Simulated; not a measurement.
**ZrO2: geometry relaxation**

System: ZrO2 (P4₂/nmc, 6 atoms in the cell).
Method: DFT, PBE, plane waves, PAW, no spin polarisation.

The structure derives from an entry of the Crystallography Open Database. Some settings of this run were made unusual or wrong on purpose.

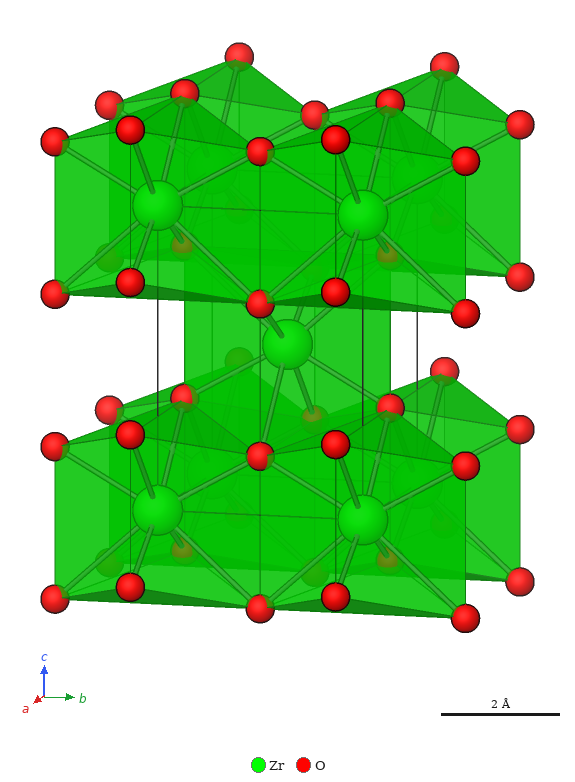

Figure 1. The starting structure (polyhedral view of the cell of the calculation, seen slightly off an axis; polyhedra are completed across the faces of the cell).

### Input
```yaml
crystal:
  lattice:
    - [3.6210708628, 0.0, 0.0]
    - [0.0, 3.6210708628, 0.0]
    - [0.0, 0.0, 5.2824585221]
  atoms:
    - { symbol: Zr, position: [0.0, 0.0, 0.0] }
    - { symbol: Zr, position: [0.5, 0.5, 0.5] }
    - { symbol: O, position: [0.0, 0.5, 0.1927881259] }
    - { symbol: O, position: [0.0, 0.5, 0.6927881259] }
    - { symbol: O, position: [0.5, 0.0, 0.3072118741] }
    - { symbol: O, position: [0.5, 0.0, 0.8072118741] }
basis:
  ecutwfc: 420
kpoints:
  mp_grid: { grid: [6, 5, 7] }
hamiltonian:
  xc: pbe
scf:
  occupations: { method: fixed }
  max_iter: 60
output:
  forces: true
  eigenvalues: true
  stress: true
relax:
  adjacent_minimum: "off"
  f_tol: 0.001
  max_steps: 60
  cell: { stress_tol: 0.01 }
```

Launched with:
```bash
dft run input.yaml --threads 1 --pin off --max-ram 3072MiB --backend cpu --events-out ev --progress --plain --runs-dir out
```

### Output
```
Warning: crystal.symmetry: narrowed to the stabiliser of the k-point mesh — unitary ops 16 → 8; excluded 8 operations that carry a point of the 6×5×7 mesh (shift [0, 0, 0]) off the mesh (the run samples exactly the mesh kpoints.mp_grid names, as under crystal.symmetry.detect: false, and its converged state has the mesh's symmetry, not the crystal's; ε∞, the Born charges and the force constants of a linear response (`dielectric:` by the response, `phonons.method: dfpt`) are averaged over those of the crystal's operations that the state keeps within a tolerance, where `mesh_tensors`, `unaveraged_element` or `gamma_mean_max_change_ev_ang2` stands beside them; a row that `dielectric.field_direction` solves alone is averaged likewise, with nothing beside; a Γ-centred mesh of equal divisions is mapped onto itself by every operation and keeps the whole group, as does a half-shifted one under kpoints.further_shifts: images)
The last accepted step is kept in [file] (removed where the run ends without a failure and the disk answers)
Engine: dft, x86_64-unknown-linux-gnu
Pseudopotentials: kind: paw
Pseudopotential: Zr, paw, valence charge 12, recommended cutoff 420 eV (normal), Zr.paw
Pseudopotential: O, paw, valence charge 6, recommended cutoff 420 eV (normal), O.paw
Functional definition: PBE
  parameter kappa = 0.804
  parameter beta = 0.06672455060314922
  exchange = pbe_x(kappa = kappa, mu = beta*pi^2/3)
  correlation = pbe_c(beta = beta)
Crystal: 6 atoms, lattice volume = 69.264 Å³
Basis set: ecut = 420 eV, 1345 PW (Γ), exchange–correlation on 50×50×72 points (8 copies of the dense FFT grid, shifted against one another)
Bands: 30, of which v1, the nominal top of the filled ones, is band 24 counted from 1 (23 counted from 0)
Symmetry: 8 space group operations
k-points: 48 of 210
Non-local potential: Zr, projectors of the file, l = 0: 3, l = 1: 2, l = 2: 2, l = 3: 2
Non-local potential: O, projectors of the file, l = 0: 2, l = 1: 2, l = 2: 1
PAW form: soft (Blöchl's): semilocal exchange-correlation on the pseudo side does not see the compensation charge
PAW one-centre angular grid: Zr, 590 points (default); XC on 64 Gauss nodes
PAW one-centre angular grid: O, 110 points (default); XC on 64 Gauss nodes
Initial density: superposition of atomic densities (neutral atoms: chi_scale 0, normalization atom), corrected by the library's trained network
Initial wavefunctions: pseudopotential atomic-orbital guess
Functional: x = pbe(κ = 0.804, μ = 0.2195149727645171), c = pbe(β = 0.06672455060314922)
SCF iter   1: F=—  HF=-10647.846881 eV  |F-HF|=—  |Δ(HF+E_count)|=         —  Δρ=3.10e-3  dr2=1.53e-3  ethr=1.77e-3  ⟨swp⟩=3.7  Hψ=5324  notcnv=0  defer=106
preconditioner: auto → Resta (q_TF=auto, 2.567 Å⁻¹)  ε∞=4.2  [insulator: Δε(μ)=4.061 eV  Ē_g=16.649 eV  n_scr=20 (ndim 8)  ℏωp=29.6 eV  f_vac=0.019  ε∞_Penn≈4.2]
SCF iter   2: F=—  HF=-10647.846793 eV  |F-HF|=—  |Δ(HF+E_count)|=   8.76e-5  Δρ=1.60e-3  dr2=4.27e-4  ethr=3.19e-6  ⟨swp⟩=2.0  Hψ=3072  notcnv=0  defer=192
SCF iter   3: F=—  HF=-10647.847082 eV  |F-HF|=—  |Δ(HF+E_count)|=   2.88e-4  Δρ=3.65e-4  dr2=6.11e-5  ethr=8.90e-7  ⟨swp⟩=2.0  Hψ=2208  notcnv=0  defer=192
SCF iter   4: F=—  HF=-10647.846953 eV  |F-HF|=—  |Δ(HF+E_count)|=   1.28e-4  Δρ=8.84e-5  dr2=3.57e-6  ethr=1.27e-7  ⟨swp⟩=2.0  Hψ=2112  notcnv=0  defer=96
SCF iter   5: F=—  HF=-10647.846956 eV  |F-HF|=—  |Δ(HF+E_count)|=   3.07e-6  Δρ=2.04e-5  dr2=1.96e-7  ethr=7.44e-9  ⟨swp⟩=2.0  Hψ=1964  notcnv=0  defer=96
SCF iter   6: F=-10647.846957 eV  HF=-10647.846957 eV  |F-HF|=3.12e-8  |Δ(HF+E_count)|=   2.07e-7  Δρ=7.46e-6  dr2=2.83e-8  ethr=2.08e-10  ⟨swp⟩=9.7  Hψ=6636  notcnv=0
SCF 1 converged in 6 iterations: F = -10647.846957 eV  dr2 = 2.83e-8
  greatest PAW one-centre occupation: 0.995 electrons in one spin orbital (limit 2), on the Zr atom at site 1 (counted from 0), in its partial waves of l = 0
relax step   1: F+E_penalty+E_count = -10647.84695657 eV  Δ(F+E_penalty+E_count) = +0.000e0 eV  max|allowed force component| = 2.018e-4 eV/Å  Δτ_max = 0.0000 Å  P = +0.007 GPa  Ω = 69.264 Å³  (6 SCF iters, dr2 threshold 1.00e-7 eV, accepted)
Crystal: 6 atoms, lattice volume = 69.268 Å³
Initial density: handed on by an earlier stage of this run
Initial wavefunctions: those handed on with the density
iter 1 solved again at ethr=2.45e-10 eV; its pass at ethr=3.10e-3 eV (dr2=1.18e-7 eV) is discarded
SCF iter   1: F=—  HF=-10647.847058 eV  |F-HF|=—  |Δ(HF+E_count)|=         —  Δρ=1.63e-5  dr2=1.17e-7  ethr=2.45e-10  ⟨swp⟩=3.1  Hψ=6201  notcnv=0
preconditioner: auto → Resta (q_TF=auto, 2.567 Å⁻¹)  ε∞=4.2  [insulator: Δε(μ)=4.058 eV  Ē_g=16.643 eV  n_scr=20 (ndim 8)  ℏωp=29.6 eV  f_vac=0.019  ε∞_Penn≈4.2]
SCF iter   2: F=—  HF=-10647.846938 eV  |F-HF|=—  |Δ(HF+E_count)|=   1.20e-4  Δρ=9.45e-6  dr2=4.67e-8  ethr=2.43e-10  ⟨swp⟩=2.0  Hψ=2400  notcnv=0
SCF iter   3: F=—  HF=-10647.846938 eV  |F-HF|=—  |Δ(HF+E_count)|=   2.27e-8  Δρ=3.31e-6  dr2=7.37e-9  ethr=9.74e-11  ⟨swp⟩=2.3  Hψ=2081  notcnv=0
SCF iter   4: F=—  HF=-10647.846938 eV  |F-HF|=—  |Δ(HF+E_count)|=   3.72e-9  Δρ=1.96e-6  dr2=1.44e-9  ethr=1.53e-11  ⟨swp⟩=2.0  Hψ=2084  notcnv=0
SCF iter   5: F=-10647.846938 eV  HF=-10647.846938 eV  |F-HF|=1.02e-10  |Δ(HF+E_count)|=  9.79e-10  Δρ=7.99e-7  dr2=3.44e-10  ethr=2.16e-12  ⟨swp⟩=7.6  Hψ=6633  notcnv=0
SCF 2 converged in 5 iterations: F = -10647.846938 eV  dr2 = 3.44e-10
relax step   2: F+E_penalty+E_count = -10647.84693773 eV  Δ(F+E_penalty+E_count) = +1.884e-5 eV  max|allowed force component| = 7.824e-4 eV/Å  Δτ_max = 0.0000 Å  P = -0.002 GPa  Ω = 69.268 Å³  energy of the carried Pulay correction = -1.867e-5 eV  (5 SCF iters, dr2 threshold 1.04e-9 eV, rejected (line search))
Crystal: 6 atoms, lattice volume = 69.267 Å³
iter 1 solved again at ethr=2.86e-11 eV; its pass at ethr=3.10e-3 eV (dr2=1.37e-8 eV) is discarded
SCF iter   1: F=—  HF=-10647.847064 eV  |F-HF|=—  |Δ(HF+E_count)|=         —  Δρ=9.26e-6  dr2=1.85e-8  ethr=2.86e-11  ⟨swp⟩=3.0  Hψ=6312  notcnv=0
preconditioner: auto → Resta (q_TF=auto, 2.567 Å⁻¹)  ε∞=4.2  [insulator: Δε(μ)=4.057 eV  Ē_g=16.643 eV  n_scr=20 (ndim 8)  ℏωp=29.6 eV  f_vac=0.019  ε∞_Penn≈4.2]
SCF iter   2: F=—  HF=-10647.846944 eV  |F-HF|=—  |Δ(HF+E_count)|=   1.20e-4  Δρ=4.42e-6  dr2=6.18e-9  ethr=2.86e-11  ⟨swp⟩=3.0  Hψ=2718  notcnv=0
SCF iter   3: F=—  HF=-10647.846944 eV  |F-HF|=—  |Δ(HF+E_count)|=   1.54e-9  Δρ=2.23e-6  dr2=1.58e-9  ethr=1.29e-11  ⟨swp⟩=2.0  Hψ=1886  notcnv=0
SCF iter   4: F=—  HF=-10647.846944 eV  |F-HF|=—  |Δ(HF+E_count)|=   1.06e-9  Δρ=4.99e-7  dr2=1.23e-10  ethr=3.29e-12  ⟨swp⟩=2.1  Hψ=2067  notcnv=0
SCF iter   5: F=—  HF=-10647.846944 eV  |F-HF|=—  |Δ(HF+E_count)|=  5.82e-11  Δρ=1.38e-7  dr2=1.07e-11  ethr=1.00e-12  ⟨swp⟩=1.0  Hψ=1344  notcnv=0
SCF iter   6: F=-10647.846944 eV  HF=-10647.846944 eV  |F-HF|=1.82e-12  |Δ(HF+E_count)|=  9.09e-12  Δρ=2.71e-8  dr2=4.16e-13  ethr=1.00e-12  ⟨swp⟩=8.0  Hψ=7483  notcnv=0
SCF 3 converged in 6 iterations: F = -10647.846944 eV  dr2 = 4.16e-13
relax step   3: F+E_penalty+E_count = -10647.84694389 eV  Δ(F+E_penalty+E_count) = +1.268e-5 eV  max|allowed force component| = 2.734e-4 eV/Å  Δτ_max = 0.0000 Å  P = +0.000 GPa  Ω = 69.267 Å³  energy of the carried Pulay correction = -1.296e-5 eV  (6 SCF iters, accepted)
Initial wavefunctions: pseudopotential atomic-orbital guess (no wavefunctions were taken with the density)
iter 1 solved again at ethr=2.17e-9 eV; its pass at ethr=3.10e-3 eV (dr2=1.04e-6 eV) is discarded
SCF iter   1: F=—  HF=-10647.847093 eV  |F-HF|=—  |Δ(HF+E_count)|=         —  Δρ=4.02e-6  dr2=4.25e-9  ethr=2.17e-9  ⟨swp⟩=4.0  Hψ=9710  notcnv=0  defer=187
preconditioner: auto → Resta (q_TF=auto, 2.567 Å⁻¹)  ε∞=4.2  [insulator: Δε(μ)=4.057 eV  Ē_g=16.646 eV  n_scr=20 (ndim 8)  ℏωp=29.6 eV  f_vac=0.019  ε∞_Penn≈4.2]
SCF iter   2: F=—  HF=-10647.846973 eV  |F-HF|=—  |Δ(HF+E_count)|=   1.20e-4  Δρ=2.46e-6  dr2=2.43e-9  ethr=8.86e-12  ⟨swp⟩=3.0  Hψ=2978  notcnv=0  defer=187
SCF iter   3: F=—  HF=-10647.846973 eV  |F-HF|=—  |Δ(HF+E_count)|=  1.71e-10  Δρ=1.43e-6  dr2=5.06e-10  ethr=5.07e-12  ⟨swp⟩=2.2  Hψ=1839  notcnv=0  defer=187
SCF iter   4: F=—  HF=-10647.846973 eV  |F-HF|=—  |Δ(HF+E_count)|=  3.86e-10  Δρ=8.87e-7  dr2=1.74e-10  ethr=1.05e-12  ⟨swp⟩=1.1  Hψ=1351  notcnv=0  defer=187
SCF iter   5: F=—  HF=-10647.846973 eV  |F-HF|=—  |Δ(HF+E_count)|=  2.89e-10  Δρ=1.84e-7  dr2=1.15e-11  ethr=1.00e-12  ⟨swp⟩=2.0  Hψ=1578  notcnv=0  defer=187
SCF iter   6: F=—  HF=-10647.846973 eV  |F-HF|=—  |Δ(HF+E_count)|=  1.27e-11  Δρ=1.07e-7  dr2=3.21e-12  ethr=1.00e-12  ⟨swp⟩=1.0  Hψ=1344  notcnv=0  defer=187
SCF iter   7: F=-10647.846973 eV  HF=-10647.846973 eV  |F-HF|=0.00e0  |Δ(HF+E_count)|=  1.82e-12  Δρ=5.70e-8  dr2=9.10e-13  ethr=1.00e-12  ⟨swp⟩=10.0  Hψ=6783  notcnv=0
SCF 4 converged in 7 iterations: F = -10647.846973 eV  dr2 = 9.10e-13
relax step   4: F+E_penalty+E_count = -10647.84697280 eV  Δ(F+E_penalty+E_count) = -2.891e-5 eV  max|allowed force component| = 2.861e-4 eV/Å  Δτ_max = 0.0000 Å  P = +0.001 GPa  Ω = 69.267 Å³  stress off target by 1.26e-3 GPa  SCF on the basis re-selected at this cell (its energy is not comparable with the rows above)  (7 SCF iters)
```

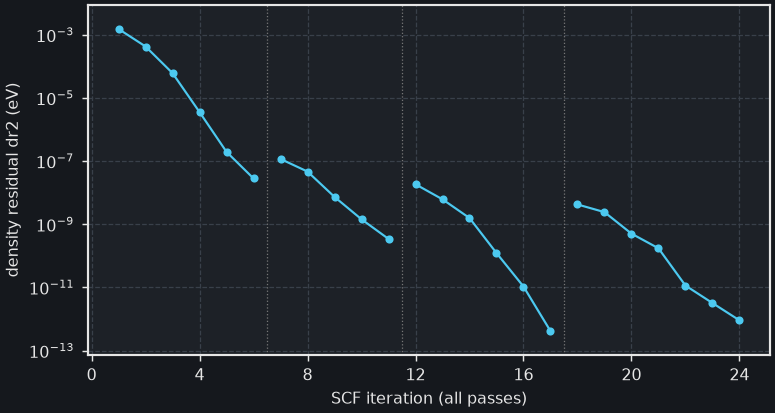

Figure 2. Convergence of the self-consistent field: density residual dr2 against the SCF iteration. The dotted lines part the SCF passes of the relaxation: geometry steps, rejected trials and re-solves on a re-selected basis. The passes take 6, 5, 6 and 7 iterations.

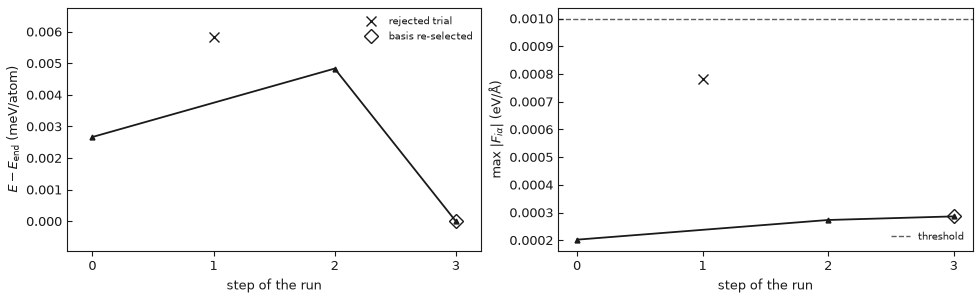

Figure 3. Progress of the relaxation, step by step (the first geometry is step 0 here and step 1 in the log). The atoms keep their places (all moves are under 0.005 Å). The cell doesn't change. The space group stays P4_2/nmc (No. 137). After 2 geometry steps the energy has risen by next to nothing (0.0 meV per atom). The largest force component goes from 0.0002 to 0.00029 eV/Å. Pressure: 0.01 GPa at the start and 0.00 GPa at the end. The line search rejected the trial step at point 1 (counted from 0) and went back. A last SCF at the same geometry on a re-selected plane-wave basis shifts the energy by next to nothing (0.0 meV per atom). (Atoms are counted from 1 in the order of the input.)

```
basis re-selected at this cell: Δ(F+E_penalty+E_count) = -2.891e-5 eV, ΔP = +0.000 GPa vs the last step (what re-selecting the basis moved, of the pressure what is left beyond the Pulay correction that the steps carried, after the strain that the cell walked since its last selection, with what the two solves' SCF thresholds leave and, on support functions, any second-order correction that the steps lacked; it is no measure of the basis error at this ecutwfc). This SCF's stress stands 1.26e-3 GPa from its target on what of the cell is left free (relax.cell.stress_tol is 1.00e-2 GPa) and its largest allowed force component is 2.86e-4 eV/Å (relax.f_tol is 1.00e-3 eV/Å): within both
SCF converged after 7 iterations
Free energy (F): -10647.846973 eV
Harris-Foulkes:  -10647.846973 eV  (|F-HF|=0.00e0)
Internal energy: -10647.846973 eV  (E = F + TS)
E sigma→0 (E₀):  -10647.846973 eV
Fermi energy:    10.707937 eV
--- Per-component energies (eV) ---
  E_band       = -162.806429
  E_kinetic    = 1372.361663
  E_local      = -2392.144214  (includes V_loc(G=0)·N_el)
  E_nonlocal   = 343.010414
  E_hartree    = 789.073629
  E_xc         = -622.936920
  E_vxc        = -764.291158  (∫ρ·V_xc dr)
  E_paw        = -6537.664211  (= ΣΔE_a)
  E_vpaw       = -299.900448  (= ΣTr[D̂ρ^β])
  E_aug_tail   = 0.010040  (compensation charges beyond the density's cutoff)
  E_ewald      = -3599.557375
  E_smearing   = -0.000000  (= −TS)
  E_closure    = 0.000000  (closes the sum)
  Σ components = -10647.846973   (vs F -10647.846973, Δ=0.00e0)
--- Forces (eV/Å), atoms counted from 1 ---
  atom   1  Zr    -0.00000000     0.00000000     0.00002101
  atom   2  Zr     0.00000000     0.00000000    -0.00002101
  atom   3  O      0.00000000     0.00000000    -0.00021752
  atom   4  O     -0.00000000     0.00000000    -0.00028609
  atom   5  O     -0.00000000     0.00000000     0.00021752
  atom   6  O      0.00000000     0.00000000     0.00028609
  max |Σ_I F_I| component: 1.08e-19 eV/Å
--- Stress (GPa, compression-positive) ---
       -0.000373       0.000000       0.000000
        0.000000       0.001263       0.000000
        0.000000       0.000000       0.001215
  P = ⅓ Tr σ = 0.0007 GPa (0.007 kbar)
--- Band table (eV; the first three rows and the last of 48) ---
  k-point 0: bands = ["-36.7440", "-36.6989", "-15.2369", "-14.7508", "-14.7507", "-14.6674", "-14.6212", "-14.6212", "-6.6853", "-5.5164", "-4.9900", "-4.6858", "6.0677", "6.2433", "6.4377", "6.4377", "8.4158", "8.4159", "9.3892", "9.3893", "9.8756", "10.5620", "10.6313", "10.6314", "14.7649", "15.2883", "15.8822", "16.1509", "17.2507", "17.4634"]
  k-point 1: bands = ["-36.7418", "-36.7011", "-15.2117", "-14.7444", "-14.7444", "-14.6992", "-14.6277", "-14.6277", "-6.6070", "-5.4786", "-5.0876", "-4.7261", "6.2087", "6.4273", "6.4920", "6.4920", "8.1756", "8.1756", "9.5928", "9.5928", "9.6090", "10.2641", "10.6450", "10.6451", "14.8123", "15.3677", "15.8166", "16.1281", "17.4763", "17.7741"]
  k-point 2: bands = ["-36.7355", "-36.7074", "-15.1398", "-14.7860", "-14.7267", "-14.7267", "-14.6458", "-14.6457", "-6.3864", "-5.3703", "-5.3450", "-4.8456", "6.6281", "6.6513", "6.6513", "6.9381", "7.7421", "7.7421", "8.9368", "9.5224", "9.9065", "9.9065", "10.6761", "10.6761", "14.9486", "15.5772", "15.6402", "16.1025", "18.0318", "18.4745"]
  k-point 47: bands = ["-36.6921", "-36.6921", "-15.1349", "-15.1349", "-15.0355", "-15.0355", "-14.7700", "-14.7700", "-5.0968", "-5.0968", "-4.9564", "-4.9564", "6.5509", "6.5509", "7.1985", "7.1985", "8.4924", "8.4924", "9.1184", "9.1184", "9.5083", "9.5083", "10.5117", "10.5117", "15.7696", "15.7696", "16.2666", "16.2666", "17.0000", "17.0000"]
--- Relaxed structure (3 steps of the walk, 2 accepted, 1 SCFs on fresh bases) ---
  F+E_penalty+E_count = -10647.84697280 eV   max|allowed force component| = 2.861e-4 eV/Å   (the final SCF, on the basis selected at the relaxed cell)
  cell:  # Å, volume = 69.2672 Å³
    - [3.621025379686806, 0.0, 0.0]
    - [0.0, 3.62104523092964, 0.0]
    - [0.0, 0.0, 5.282773510164544]
  atoms:
    - { symbol: Zr, position: [0.0, 0.0, 1.8206736801976865e-6] }
    - { symbol: Zr, position: [0.49999999999999994, 0.49999999999999994, 0.4999981793263198] }
    - { symbol: O, position: [0.0, 0.49999999999999994, 0.19278627560175945] }
    - { symbol: O, position: [0.0, 0.49999999999999994, 0.692785037481518] }
    - { symbol: O, position: [0.49999999999999994, 0.0, 0.3072137243982405] }
    - { symbol: O, position: [0.49999999999999994, 0.0, 0.8072149625184819] }
```

### Trajectory as extended XYZ (Å, eV, eV/Å), 4 frames, from step=1 to step=4
```
6
Lattice="3.6211 0.0000 0.0000 0.0000 3.6211 0.0000 0.0000 0.0000 5.2825" Properties=species:S:1:pos:R:3:forces:R:3 step=1 energy=-10647.84696 pressure_GPa=0.01
Zr    0.0000    0.0000    0.0000    0.0000   0.0000   0.0002
Zr    1.8105    1.8105    2.6412    0.0000   0.0000  -0.0002
O     0.0000    1.8105    1.0184    0.0000   0.0000   0.0002
O     0.0000    1.8105    3.6596    0.0000   0.0000   0.0001
O     1.8105    0.0000    1.6228    0.0000   0.0000  -0.0002
O     1.8105    0.0000    4.2641    0.0000   0.0000  -0.0001
6
Lattice="3.6209 0.0000 0.0000 0.0000 3.6210 0.0000 0.0000 0.0000 5.2831" Properties=species:S:1:pos:R:3:forces:R:3 step=2 energy=-10647.84694 pressure_GPa=-0.00 accepted=F
Zr    0.0000    0.0000    0.0000    0.0000   0.0000  -0.0001
Zr    1.8105    1.8105    2.6416    0.0000   0.0000   0.0001
O     0.0000    1.8105    1.0185    0.0000   0.0000  -0.0007
O     0.0000    1.8105    3.6601    0.0000   0.0000  -0.0008
O     1.8105    0.0000    1.6230    0.0000   0.0000   0.0007
O     1.8105    0.0000    4.2646    0.0000   0.0000   0.0008
6
Lattice="3.6210 0.0000 0.0000 0.0000 3.6210 0.0000 0.0000 0.0000 5.2828" Properties=species:S:1:pos:R:3:forces:R:3 step=3 energy=-10647.84694 pressure_GPa=0.00
Zr    0.0000    0.0000    0.0000    0.0000   0.0000   0.0000
Zr    1.8105    1.8105    2.6414    0.0000   0.0000   0.0000
O     0.0000    1.8105    1.0184    0.0000   0.0000  -0.0002
O     0.0000    1.8105    3.6598    0.0000   0.0000  -0.0003
O     1.8105    0.0000    1.6229    0.0000   0.0000   0.0002
O     1.8105    0.0000    4.2643    0.0000   0.0000   0.0003
6
Lattice="3.6210 0.0000 0.0000 0.0000 3.6210 0.0000 0.0000 0.0000 5.2828" Properties=species:S:1:pos:R:3:forces:R:3 step=4 energy=-10647.84697 pressure_GPa=0.00
Zr    0.0000    0.0000    0.0000    0.0000   0.0000   0.0000
Zr    1.8105    1.8105    2.6414    0.0000   0.0000   0.0000
O     0.0000    1.8105    1.0184    0.0000   0.0000  -0.0002
O     0.0000    1.8105    3.6598    0.0000   0.0000  -0.0003
O     1.8105    0.0000    1.6229    0.0000   0.0000   0.0002
O     1.8105    0.0000    4.2643    0.0000   0.0000   0.0003
```

### Outcome

- outcome: converged
- space group (tolerance 0.01 Å): P4₂/nmc (137)
- electrons treated: 48
- free energy: −10647.8470 eV
- Fermi energy: 10.708 eV
- gap on the k-point mesh: 4.06 eV
- pressure: 0.00 GPa
- final volume: 69.27 Å³
- largest force (length of the vector) at the end: under 0.001 eV/Å
- final cell: a = 3.621 Å, b = 3.621 Å, c = 5.283 Å, α = 90.00°, β = 90.00°, γ = 90.00°
- hardware: 1 thread of AMD EPYC (Zen 5), 32 GiB of memory available, shared host
- wall time: 11 s
- peak memory: 0.43 GiB

A setting was made wrong on purpose: a mesh that breaks the symmetry (`kpoints.mp_grid.grid`). It hardly changed the energy here: the run converged to that of the sound run within 1 meV per atom. Warnings of the run: the k-point mesh lowers the symmetry that the run can use.
